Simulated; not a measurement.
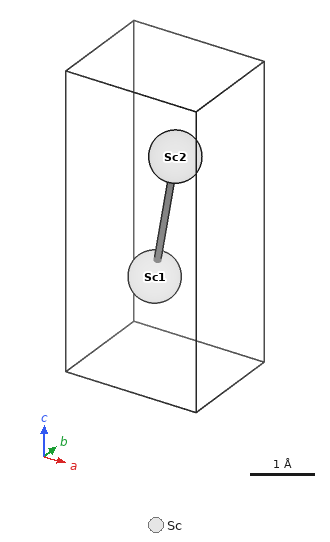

The structure as given in the input (ball-and-stick view of the cell of the calculation, seen slightly off an axis; atoms are numbered from 1 in the order of the input). An atom can appear more than once, as a periodic image.

Geometry relaxation of Sc

Sc (P6₃/mmc, 2 atoms in the cell), computed with DFT PBEsol, scalar-relativistic, plane waves, PAW, no spin polarisation.

The structure derives from an entry of the Crystallography Open Database. It belongs to a series of runs on one base structure; here: volume × 0.91, shape and atoms relaxed. Figures and captions count atoms from 1; the log counts them from 0 in places.

**The input**
```yaml
crystal:
  lattice:
    - [3.1774023353, 0.0, 0.0]
    - [-1.5887011676, 2.7517111404, 0.0]
    - [0.0, 0.0, 4.9200763178]
  atoms:
    - { symbol: Sc, position: [0.3333333333, 0.6666666667, 0.25] }
    - { symbol: Sc, position: [0.6666666667, 0.3333333333, 0.75] }
basis:
  ecutwfc: 420
kpoints:
  mp_grid: { grid: [12, 12, 8] }
hamiltonian:
  xc: pbesol
scf:
  occupations: { method: gaussian, width: 0.1 }
output:
  forces: true
  stress: true
  eigenvalues: true
relax:
  adjacent_minimum: "off"
  f_tol: 0.01
  max_steps: 30
  cell: { stress_tol: 0.1, fix: [volume] }
```

Launch command:
```bash
dft run input.yaml --threads 1 --pin off --max-ram 2560MiB --backend cpu --events-out ev --progress --plain --runs-dir out
```

**The program's output**
```
Engine: dft, aarch64-unknown-linux-gnu
Pseudopotentials: kind: paw
Pseudopotential: Sc, paw, valence charge 11, recommended cutoff 420 eV (normal), Sc.paw
Functional definition: PBEsol
  exchange = pbesol_x
  correlation = pbesol_c
Crystal: 2 atoms, lattice volume = 43.018 Å³
Basis set: ecut = 420 eV, 857 PW (Γ), exchange–correlation on 48×48×72 points (8 copies of the dense FFT grid, shifted against one another)
Bands: 15, of which v1, the nominal top of the filled ones, is band 11 counted from 1 (10 counted from 0)
Symmetry: 24 space group operations
Space group: P63/mmc (ITA 194), of the structure as read, at distance tolerance 3.5e-5 Å
k-points: 95 of 1152
Non-local potential: Sc, projectors of the file, l = 0: 3, l = 1: 2, l = 2: 3, l = 3: 1
PAW form: soft (Blöchl's): semilocal exchange-correlation on the pseudo side does not see the compensation charge
PAW frozen core: Sc, regenerated for the run's functional, and the local potential with it (the file was generated under x = pbe(κ = 0.804, μ = 0.2195149727645171), c = pbe(β = 0.06672455060314922))
PAW one-centre angular grid: Sc, 590 points (default); XC on 64 Gauss nodes
Initial density: superposition of atomic densities (neutral atoms: chi_scale 0, normalization atom), corrected by the library's trained network
Initial wavefunctions: pseudopotential atomic-orbital guess
Functional: x = pbesol(κ = 0.804, μ = 0.12345679012345678), c = pbesol(β = 0.046)
SCF iter   1: F=—  HF=-4222.674854 eV  |F-HF|=—  |Δ(HF+E_count)|=         —  Δρ=5.41e-3  dr2=1.22e-2  ethr=1.77e-3  ⟨swp⟩=3.2  Hψ=5875  notcnv=0
preconditioner: auto → none  [metal: Δε(μ)=0.011 eV  Ē_g=2.726 eV  σ=0.100 eV  W_gap=0.06  n_scr=8 (ndim 8)  ℏωp=13.9 eV  f_vac=0.000  D(μ)=3.18/eV (n_scr^D=34)  sad-step TF]
SCF iter   2: F=—  HF=-4222.671448 eV  |F-HF|=—  |Δ(HF+E_count)|=   3.41e-3  Δρ=2.88e-3  dr2=3.96e-3  ethr=5.56e-5  ⟨swp⟩=1.0  Hψ=2185  notcnv=0
SCF iter   3: F=—  HF=-4222.670361 eV  |F-HF|=—  |Δ(HF+E_count)|=   1.09e-3  Δρ=2.46e-4  dr2=2.33e-5  ethr=1.80e-5  ⟨swp⟩=2.0  Hψ=1692  notcnv=0
SCF iter   4: F=—  HF=-4222.670354 eV  |F-HF|=—  |Δ(HF+E_count)|=   7.07e-6  Δρ=3.86e-5  dr2=5.90e-7  ethr=1.06e-7  ⟨swp⟩=2.1  Hψ=2269  notcnv=0
iter 5 did not close the SCF: its close was put off for the readings that it lacked (scf_convergence_deferred on its scf_iter line)
SCF iter   5: F=-4222.670354 eV  HF=-4222.670354 eV  |F-HF|=7.16e-9  |Δ(HF+E_count)|=   9.06e-8  Δρ=6.79e-6  dr2=1.29e-8  ethr=2.68e-9  ⟨swp⟩=2.0  Hψ=2347  notcnv=0
SCF iter   6: F=-4222.670354 eV  HF=-4222.670354 eV  |F-HF|=2.82e-11  |Δ(HF+E_count)|=   1.03e-8  Δρ=1.08e-6  dr2=3.72e-10  ethr=5.86e-11  ⟨swp⟩=1.7  Hψ=4554  notcnv=0
SCF 1 converged in 6 iterations: F = -4222.670354 eV  dr2 = 3.72e-10
  greatest PAW one-centre occupation: 0.998 electrons in one spin orbital (limit 2), on the Sc atom at site 1 (counted from 0), in its partial waves of l = 0
relax step   1: F+E_penalty+E_count = -4222.67035390 eV  Δ(F+E_penalty+E_count) = +0.000e0 eV  max|allowed force component| = 5.551e-17 eV/Å  Δτ_max = 0.0000 Å  P = +6.298 GPa  Ω = 43.018 Å³  fix = [volume]  reactions: volume +6.298 GPa  (6 SCF iters, dr2 threshold 1.00e-7 eV, accepted)
Initial density: handed on by an earlier stage of this run
Initial wavefunctions: those handed on with the density
iter 1 solved again at ethr=5.29e-9 eV; its pass at ethr=3.10e-3 eV (dr2=1.16e-6 eV) is discarded
SCF iter   1: F=—  HF=-4222.670392 eV  |F-HF|=—  |Δ(HF+E_count)|=         —  Δρ=5.89e-5  dr2=1.03e-6  ethr=5.29e-9  ⟨swp⟩=2.3  Hψ=9363  notcnv=0
preconditioner: auto → none  [metal: Δε(μ)=0.005 eV  Ē_g=2.703 eV  σ=0.100 eV  W_gap=0.03  n_scr=8 (ndim 8)  ℏωp=13.9 eV  f_vac=0.000  D(μ)=3.18/eV (n_scr^D=34)]
SCF iter   2: F=—  HF=-4222.670388 eV  |F-HF|=—  |Δ(HF+E_count)|=   4.33e-6  Δρ=2.74e-5  dr2=1.84e-7  ethr=4.67e-9  ⟨swp⟩=1.0  Hψ=1425  notcnv=0
iter 3 did not close the SCF: its close was put off for the readings that it lacked (scf_convergence_deferred on its scf_iter line)
SCF iter   3: F=-4222.670388 eV  HF=-4222.670388 eV  |F-HF|=4.55e-10  |Δ(HF+E_count)|=   3.30e-8  Δρ=3.40e-6  dr2=2.56e-9  ethr=8.38e-10  ⟨swp⟩=1.0  Hψ=1426  notcnv=0
iter 4 did not close the SCF: its close was put off for the readings that it lacked (scf_convergence_deferred on its scf_iter line)
SCF iter   4: F=-4222.670388 eV  HF=-4222.670388 eV  |F-HF|=9.64e-11  |Δ(HF+E_count)|=  4.87e-10  Δρ=5.77e-7  dr2=1.15e-10  ethr=1.16e-11  ⟨swp⟩=3.0  Hψ=2590  notcnv=0
iter 5 did not close the SCF: its close was put off for the readings that it lacked (scf_convergence_deferred on its scf_iter line)
SCF iter   5: F=-4222.670388 eV  HF=-4222.670388 eV  |F-HF|=9.09e-13  |Δ(HF+E_count)|=  4.09e-11  Δρ=5.46e-8  dr2=4.72e-13  ethr=1.00e-12  ⟨swp⟩=2.9  Hψ=2498  notcnv=0
SCF iter   6: F=-4222.670388 eV  HF=-4222.670388 eV  |F-HF|=9.09e-13  |Δ(HF+E_count)|=  9.09e-13  Δρ=1.07e-8  dr2=1.54e-14  ethr=1.00e-12  ⟨swp⟩=1.0  Hψ=3231  notcnv=0
SCF 2 converged in 6 iterations: F = -4222.670388 eV  dr2 = 1.54e-14
relax step   2: F+E_penalty+E_count = -4222.67038785 eV  Δ(F+E_penalty+E_count) = -3.396e-5 eV  max|allowed force component| = 5.551e-17 eV/Å  Δτ_max = 0.0000 Å  P = +6.292 GPa  Ω = 43.018 Å³  energy of the carried Pulay correction = +7.218e-8 eV  fix = [volume]  reactions: volume +6.292 GPa  (6 SCF iters, dr2 threshold 3.70e-8 eV, accepted)
Initial wavefunctions: pseudopotential atomic-orbital guess (no wavefunctions were taken with the density)
iter 1 solved again at ethr=1.84e-9 eV; its pass at ethr=3.10e-3 eV (dr2=4.05e-7 eV) is discarded
SCF iter   1: F=—  HF=-4222.670392 eV  |F-HF|=—  |Δ(HF+E_count)|=         —  Δρ=1.18e-6  dr2=8.45e-11  ethr=1.84e-9  ⟨swp⟩=3.0  Hψ=9838  notcnv=0
iter 2 did not close the SCF: its close was put off for the readings that it lacked (scf_convergence_deferred on its scf_iter line)
SCF iter   2: F=-4222.670388 eV  HF=-4222.670388 eV  |F-HF|=3.55e-11  |Δ(HF+E_count)|=   4.31e-6  Δρ=6.10e-7  dr2=1.90e-11  ethr=1.00e-12  ⟨swp⟩=2.0  Hψ=2506  notcnv=0
iter 3 did not close the SCF: its close was put off for the readings that it lacked (scf_convergence_deferred on its scf_iter line)
SCF iter   3: F=-4222.670388 eV  HF=-4222.670388 eV  |F-HF|=1.82e-12  |Δ(HF+E_count)|=  3.55e-11  Δρ=1.26e-7  dr2=9.45e-13  ethr=1.00e-12  ⟨swp⟩=1.0  Hψ=1425  notcnv=0
iter 4 did not close the SCF: its close was put off for the readings that it lacked (scf_convergence_deferred on its scf_iter line)
SCF iter   4: F=-4222.670388 eV  HF=-4222.670388 eV  |F-HF|=9.09e-13  |Δ(HF+E_count)|=  2.73e-12  Δρ=1.62e-8  dr2=3.39e-14  ethr=1.00e-12  ⟨swp⟩=1.0  Hψ=1425  notcnv=0
iter 5 did not close the SCF: its close was put off for the readings that it lacked (scf_convergence_deferred on its scf_iter line)
SCF iter   5: F=-4222.670388 eV  HF=-4222.670388 eV  |F-HF|=9.09e-13  |Δ(HF+E_count)|=    0.00e0  Δρ=4.14e-9  dr2=1.46e-15  ethr=1.00e-12  ⟨swp⟩=1.0  Hψ=1425  notcnv=0
SCF iter   6: F=-4222.670388 eV  HF=-4222.670388 eV  |F-HF|=1.82e-12  |Δ(HF+E_count)|=  9.09e-13  Δρ=5.34e-10  dr2=4.42e-17  ethr=1.00e-12  ⟨swp⟩=1.0  Hψ=3230  notcnv=0
SCF 3 converged in 6 iterations: F = -4222.670388 eV  dr2 = 4.42e-17
relax step   3: F+E_penalty+E_count = -4222.67038771 eV  Δ(F+E_penalty+E_count) = +1.364e-7 eV  max|allowed force component| = 8.327e-17 eV/Å  Δτ_max = 0.0000 Å  P = +6.292 GPa  Ω = 43.018 Å³  fix = [volume]  reactions: volume +6.292 GPa  stress off target by 5.80e-3 GPa on what of the cell is left free  SCF on the basis re-selected at this cell (its energy is not comparable with the rows above)  (6 SCF iters)
```

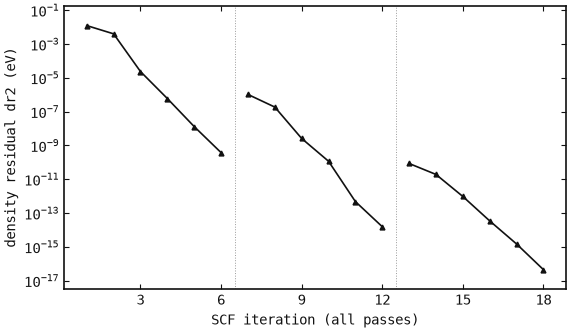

Convergence of the self-consistent field: density residual dr2 against the SCF iteration. The dotted lines part the SCF passes of the relaxation: geometry steps, rejected trials and re-solves on a re-selected basis. The passes take 6, 6 and 6 iterations.

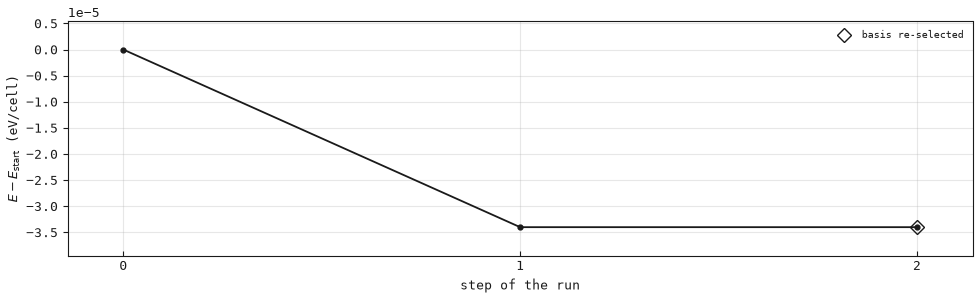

Progress of the relaxation, step by step (the first geometry is step 0 here and step 1 in the log). The atoms keep their places relative to the cell (all moves are under 0.005 Å). The space group stays P6_3/mmc (No. 194). The energy falls by next to nothing (0.0 meV per cell of the calculation) in 1 geometry step. All forces vanish by symmetry, so only the cell relaxes. The pressure goes from 6.30 to 6.29 GPa. A last SCF at the same geometry on a re-selected plane-wave basis shifts the energy by next to nothing (0.0 meV per cell of the calculation). (Atoms are counted from 1 in the order of the input.)

```
basis re-selected at this cell: Δ(F+E_penalty+E_count) = +1.364e-7 eV, ΔP = +0.000 GPa vs the last step (what re-selecting the basis moved, of the pressure what is left beyond the Pulay correction that the steps carried, after the strain that the cell walked since its last selection, with what the two solves' SCF thresholds leave and, on support functions, any second-order correction that the steps lacked; it is no measure of the basis error at this ecutwfc). This SCF's stress stands 5.80e-3 GPa from its target on what of the cell is left free (relax.cell.stress_tol is 1.00e-1 GPa) and its largest allowed force component is 8.33e-17 eV/Å (relax.f_tol is 1.00e-2 eV/Å): within both
SCF converged after 6 iterations
Free energy (F): -4222.670388 eV
Harris-Foulkes:  -4222.670388 eV  (|F-HF|=1.82e-12)
Internal energy: -4222.654507 eV  (E = F + TS)
E sigma→0 (E₀):  -4222.662447 eV
Entropy (-TS):   -0.015881 eV (-7.941 meV/atom)
Fermi energy:    10.784380 eV
--- Per-component energies (eV) ---
  E_band       = -296.168547
  E_kinetic    = 524.906651
  E_local      = -1573.789237  (includes V_loc(G=0)·N_el)
  E_nonlocal   = 170.139204
  E_hartree    = 536.917654
  E_xc         = -207.596203
  E_vxc        = -258.342880  (∫ρ·V_xc dr)
  E_paw        = -1864.777029  (= ΣΔE_a)
  E_vpaw       = -232.917612  (= ΣTr[D̂ρ^β])
  E_aug_tail   = 0.000018  (compensation charges beyond the density's cutoff)
  E_ewald      = -1808.713614
  E_core_change = 0.258050  (= ΣΔE_core)
  E_smearing   = -0.015881  (= −TS)
  E_closure    = 0.000000  (closes the sum)
  Σ components = -4222.670388   (vs F -4222.670388, Δ=0.00e0)
--- Forces (eV/Å), atoms counted from 1 ---
  atom   1  Sc    -0.00000000     0.00000000     0.00000000
  atom   2  Sc     0.00000000    -0.00000000    -0.00000000
  max |Σ_I F_I| component: 5.55e-17 eV/Å
--- Stress (GPa, compression-positive) ---
        6.294795      -0.000000       0.000000
       -0.000000       6.294795      -0.000000
        0.000000      -0.000000       6.286092
  P = ⅓ Tr σ = 6.2919 GPa (62.919 kbar)
--- Band table (eV; the first three rows and the last of 95) ---
  k-point 0: bands = ["-38.0727", "-37.9408", "-17.1411", "-16.5895", "-16.5895", "-16.4825", "-16.4825", "-16.4367", "5.4347", "8.9588", "11.8368", "12.5286", "12.5286", "12.9048", "13.0898"]
  k-point 1: bands = ["-38.0677", "-37.9459", "-17.1156", "-16.5854", "-16.5854", "-16.4866", "-16.4866", "-16.4649", "5.5563", "8.8561", "11.7243", "12.4576", "12.4576", "12.8184", "13.0052"]
  k-point 2: bands = ["-38.0536", "-37.9604", "-17.0423", "-16.5739", "-16.5739", "-16.5445", "-16.4982", "-16.4982", "5.9107", "8.5018", "11.5745", "12.3599", "12.3599", "12.5775", "12.8054"]
  k-point 94: bands = ["-37.9422", "-37.9422", "-16.9935", "-16.9935", "-16.8181", "-16.8181", "-16.5486", "-16.5486", "10.3005", "10.3005", "10.6037", "10.6037", "11.1899", "11.1899", "13.5032"]
--- Relaxed structure (2 steps of the walk, 2 accepted, 1 SCFs on fresh bases) ---
  F+E_penalty+E_count = -4222.67038771 eV   max|allowed force component| = 8.327e-17 eV/Å   (the final SCF, on the basis selected at the relaxed cell)
  cell:  # Å, volume = 43.0177 Å³
    - [3.179499196751382, -2.888658832600107e-11, 0.0]
    - [-1.5897495983506744, 2.753527075713357, 0.0]
    - [0.0, 0.0, 4.913588933554003]
  atoms:
    - { symbol: Sc, position: [0.3333333333333333, 0.6666666666666666, 0.25000000000000006] }
    - { symbol: Sc, position: [0.6666666666666666, 0.3333333333333333, 0.7500000000000002] }
```

**Trajectory as extended XYZ (Å, eV, eV/Å), 3 frames, from step=1 to step=3**
```
2
Lattice="3.1774 0.0000 0.0000 -1.5887 2.7517 0.0000 0.0000 0.0000 4.9201" Properties=species:S:1:pos:R:3:forces:R:3 step=1 energy=-4222.67035 pressure_GPa=6.30
Sc    0.0000    1.8345    1.2300    0.0000   0.0000   0.0000
Sc    1.5887    0.9172    3.6901    0.0000   0.0000   0.0000
2
Lattice="3.1795 0.0000 0.0000 -1.5897 2.7535 0.0000 0.0000 0.0000 4.9136" Properties=species:S:1:pos:R:3:forces:R:3 step=2 energy=-4222.67039 pressure_GPa=6.29
Sc    0.0000    1.8357    1.2284    0.0000   0.0000   0.0000
Sc    1.5897    0.9178    3.6852    0.0000   0.0000   0.0000
2
Lattice="3.1795 0.0000 0.0000 -1.5897 2.7535 0.0000 0.0000 0.0000 4.9136" Properties=species:S:1:pos:R:3:forces:R:3 step=3 energy=-4222.67039 pressure_GPa=6.29
Sc    0.0000    1.8357    1.2284    0.0000   0.0000   0.0000
Sc    1.5897    0.9178    3.6852    0.0000   0.0000   0.0000
```

**Key numbers**

```csv
quantity,value
outcome,converged
space group (tolerance 0.01 Å),P6₃/mmc (194)
electrons treated,22
free energy,−4222.6704 eV
Fermi energy,10.784 eV
gap on the k-point mesh,none (metallic)
pressure,6.29 GPa
final volume,43.02 Å³
largest force (length of the vector) at the end,under 0.001 eV/Å
final cell,"a = 3.179 Å, b = 3.179 Å, c = 4.914 Å, α = 90.00°, β = 90.00°, γ = 120.00°"
hardware,"1 thread of Arm Neoverse V2, 24 GiB of memory available, shared host"
wall time,8.6 s
peak memory,0.35 GiB
```

**Notes**

The cell is under a pressure of 6.3 GPa at this level, so it is not at its volume of zero pressure.
